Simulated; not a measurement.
**SiC₃₅ (cell with a defect): density, localisation and related maps**

Input file:

```
crystal:
  lattice:
    - [7.41, 0.0, 0.0]
    - [-3.705, 6.4172482419, 0.0]
    - [0.0, 0.0, 6.79]
  atoms:
    - { symbol: C, position: [0.0, 0.0, 0.0] }
    - { symbol: C, position: [0.0, 0.3333333333, 0.0] }
    - { symbol: C, position: [0.0, 0.6666666667, 0.0] }
    - { symbol: C, position: [0.3333333333, 0.0, 0.0] }
    - { symbol: C, position: [0.3333333333, 0.3333333333, 0.0] }
    - { symbol: C, position: [0.3333333333, 0.6666666667, 0.0] }
    - { symbol: C, position: [0.6666666667, 0.0, 0.0] }
    - { symbol: C, position: [0.6666666667, 0.3333333333, 0.0] }
    - { symbol: C, position: [0.6666666667, 0.6666666667, 0.0] }
    - { symbol: C, position: [0.0, 0.0, 0.5] }
    - { symbol: C, position: [0.0, 0.3333333333, 0.5] }
    - { symbol: C, position: [0.0, 0.6666666667, 0.5] }
    - { symbol: C, position: [0.3333333333, 0.0, 0.5] }
    - { symbol: C, position: [0.3333333333, 0.3333333333, 0.5] }
    - { symbol: C, position: [0.3333333333, 0.6666666667, 0.5] }
    - { symbol: C, position: [0.6666666667, 0.0, 0.5] }
    - { symbol: C, position: [0.6666666667, 0.3333333333, 0.5] }
    - { symbol: C, position: [0.6666666667, 0.6666666667, 0.5] }
    - { symbol: Si, position: [0.1111111111, 0.2222222222, 0.005] }
    - { symbol: C, position: [0.1111111111, 0.5555555556, 0.005] }
    - { symbol: C, position: [0.1111111111, 0.8888888889, 0.005] }
    - { symbol: C, position: [0.4444444444, 0.2222222222, 0.005] }
    - { symbol: C, position: [0.4444444444, 0.5555555556, 0.005] }
    - { symbol: C, position: [0.4444444444, 0.8888888889, 0.005] }
    - { symbol: C, position: [0.7777777778, 0.2222222222, 0.005] }
    - { symbol: C, position: [0.7777777778, 0.5555555556, 0.005] }
    - { symbol: C, position: [0.7777777778, 0.8888888889, 0.005] }
    - { symbol: C, position: [0.2222222222, 0.1111111111, 0.505] }
    - { symbol: C, position: [0.2222222222, 0.4444444444, 0.505] }
    - { symbol: C, position: [0.2222222222, 0.7777777778, 0.505] }
    - { symbol: C, position: [0.5555555556, 0.1111111111, 0.505] }
    - { symbol: C, position: [0.5555555556, 0.4444444444, 0.505] }
    - { symbol: C, position: [0.5555555556, 0.7777777778, 0.505] }
    - { symbol: C, position: [0.8888888889, 0.1111111111, 0.505] }
    - { symbol: C, position: [0.8888888889, 0.4444444444, 0.505] }
    - { symbol: C, position: [0.8888888889, 0.7777777778, 0.505] }
kpoints:
  mp_grid: { grid: [3, 3, 3] }
scf:
  occupations: { method: fermi_dirac, width: 0.01 }
hamiltonian:
  xc: pbe
  pseudopotentials: { kind: paw }
output:
  forces: true
  stress: true
  populations: true
  efg: { contact_densities: true }
  write_density: true
  write_potential: true
  elf: true
  volumetric_format: npy
relax:
  f_tol: 0.03
  max_steps: 40
```

Run with:

```sh
dft run input.yaml --threads 1 --pin off --max-ram 2560MiB --backend cpu --events-out ev --progress --plain --runs-dir out
```

The fields are those of the relaxed geometry.

Computed pressure about 7 GPa in this cell.

Level of theory: DFT, PBE, plane-wave PAW, default files, scalar-relativistic.

In a PAW calculation such maps are meaningful between the atoms, not at the nuclei.

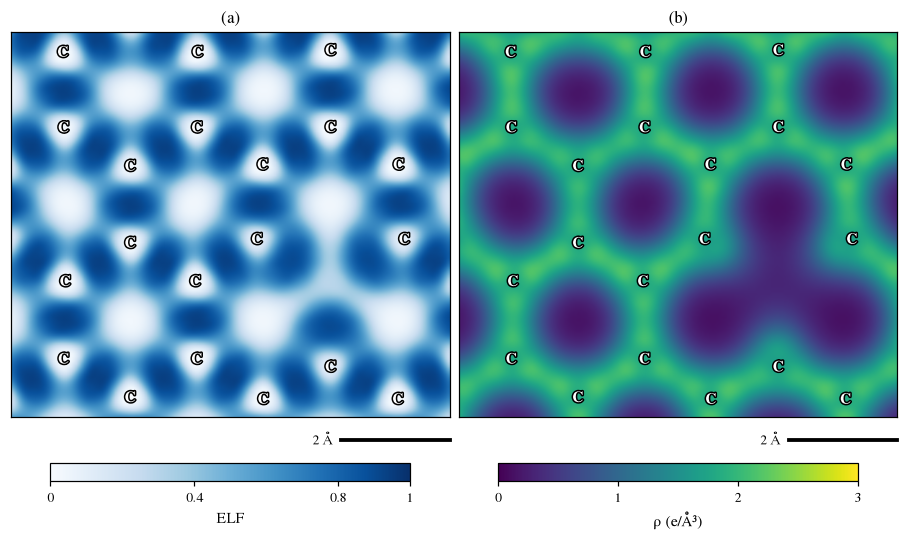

Figure 1. (a) ELF; (b) valence electron density on the (001) plane of the calculation cell.

### What does the map show?

- Atoms in the plane: C.
- Atoms just off the plane (Si, 0.9 Å away) can leave unmarked features too.
- C–C (1.40 Å): the density is about 2.1 e/Å³ at the midpoint; the ELF peaks at about 0.95 between the atoms, as expected for a covalent bond.
- Between the atoms the lowest density in this plane is 0.13 e/Å³.

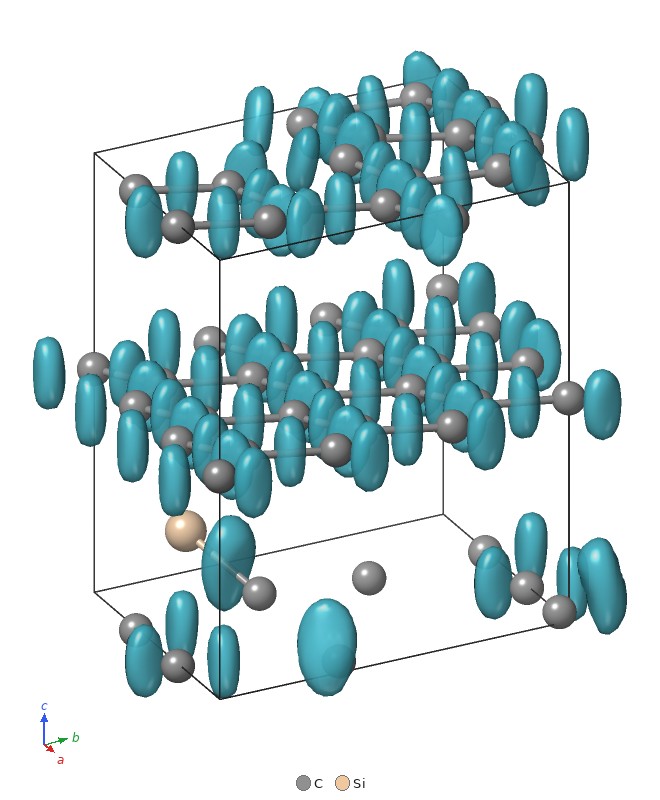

Figure 2. Isosurface of the electron localisation function at 0.85 (cyan), seen slightly off an axis. Core shells and regions of very low density are left out. Sticks mark near contacts.

### Where are the electrons localised?

The surface consists of 51 regions between bonded C–C atoms (shared pairs) and three regions between bonded C–Si atoms (shared pairs), counted in one cell of 36 atoms. Any copies at cell faces, edges or corners count once. Profiles from the grid: Si–C (1.73 Å): the ELF peaks at about 0.95 between the atoms: a covalent bond.

Time and hardware: the run behind this (36 atoms in its input) took 3.9 min of wall time on one thread of Arm Neoverse V2. The host was shared, and the program was a development build.
